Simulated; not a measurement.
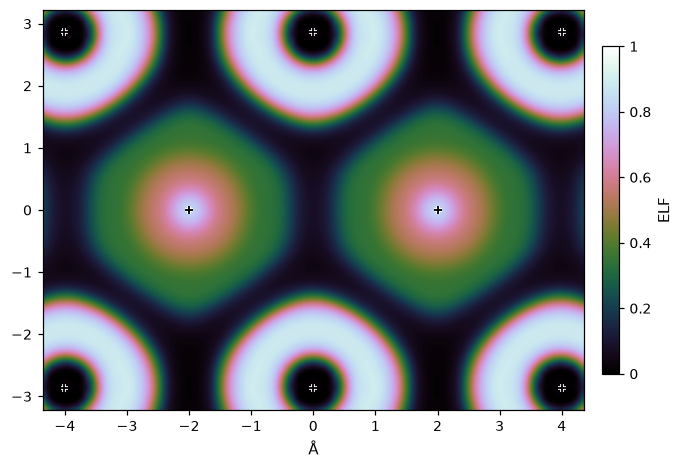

The electron localisation function on a plane through atoms (crosses mark nuclei in the plane).

Method: DFT LDA, scalar-relativistic, plane waves, PAW.

Candidates:
A. CsAu, a = 4.01 Å, b = 4.01 Å, c = 4.10 Å, α = 90.00°, β = 90.00°, γ = 90.00°. Space group P4/mmm; changed on purpose from its base cell (biaxial strain in the a-b plane, c and atoms relaxed: -1.0 %).
B. SiO₂, a = 4.95 Å, b = 4.95 Å, c = 6.88 Å, α = 90.00°, β = 90.00°, γ = 90.00°. Space group P4₃2₁2; a structure from a database of computed crystals, not necessarily the ambient phase.

Which candidate gave the map?

Candidate A: CsAu on the (011) plane of the conventional cell, which holds Cs and Au. Cs–Au (3.50 Å): the ELF is about 0.10 at the midpoint (no localised pair shows between them).

Of two timed runs behind this (LDA cell relaxation; inputs of 2 to 12 atoms), the shorter took 21 s of wall time and the longer 64 s, on 1 to 2 threads of Arm Neoverse V1 or Intel Xeon 6975P-C (Granite Rapids). The hosts were shared with other jobs. The program was a development build.
